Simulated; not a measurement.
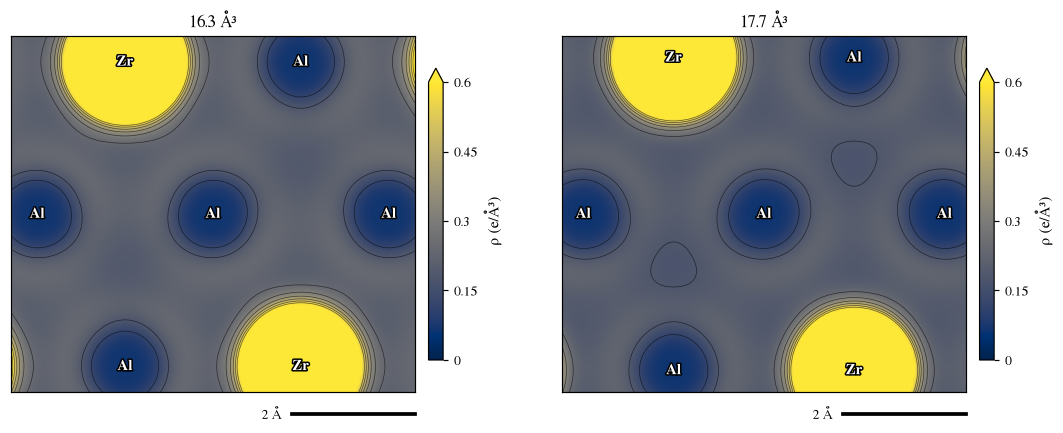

ZrAl$_{3}$. The valence electron density of cells scaled evenly to different volumes (given per atom above each panel), on the (111) plane of each (indices in the axes of the cell below), at one length scale and on one colour scale.

A structure from a database of computed crystals, not necessarily the ambient phase.

Computed with an electronic-structure code, Kohn-Sham DFT of a periodic cell, PBE, built-in PAW.

The largest cell:

```yaml
crystal:
  lattice:
    - [4.13568, 0.00000, 0.00000]
    - [0.00000, 4.13568, 0.00000]
    - [0.00000, 0.00000, 4.13568]
  atoms:
    - { symbol: Zr, position: [0.00000, 0.00000, 0.00000] }
    - { symbol: Al, position: [0.50000, 0.50000, 0.00000] }
    - { symbol: Al, position: [0.50000, 0.00000, 0.50000] }
    - { symbol: Al, position: [0.00000, 0.50000, 0.50000] }
```

| volume (Å³/atom) | Zr–Al contact in the plane (Å) | ρ at its midpoint (e/Å³) | pressure (GPa) | 
| --- | --- | --- | --- |
| 16.32 | 2.847 | 0.231 | 6.6 | 
| 16.66 | 2.867 | ? | ? | 
| 17.68 | 2.924 | 0.209 | −2.3 | 

Estimate the missing row, and compare with the calculation.

Answer. Over the known rows ln ρ falls by 1.30 per Å of Zr–Al distance (the line through the two), which gives 0.225 e/Å³ at 2.867 Å; the calculation gives 0.225 e/Å³. For the pressure, a straight line in volume between the neighbouring rows gives 4.4 GPa; the calculation gives 4.0, lower because pressure rises ever faster on compression.

Run times: 3 timed runs behind this (PBE single point; inputs of 4 atoms) took 1 to 1.1 s of wall time each, on 2 threads of Arm Neoverse V1. Launch command: `dft run input.yaml --threads 2 --pin off --max-ram 5120MiB --backend cpu --events-out ev --progress --plain --runs-dir out`. The hosts were shared, and the program was a development build.
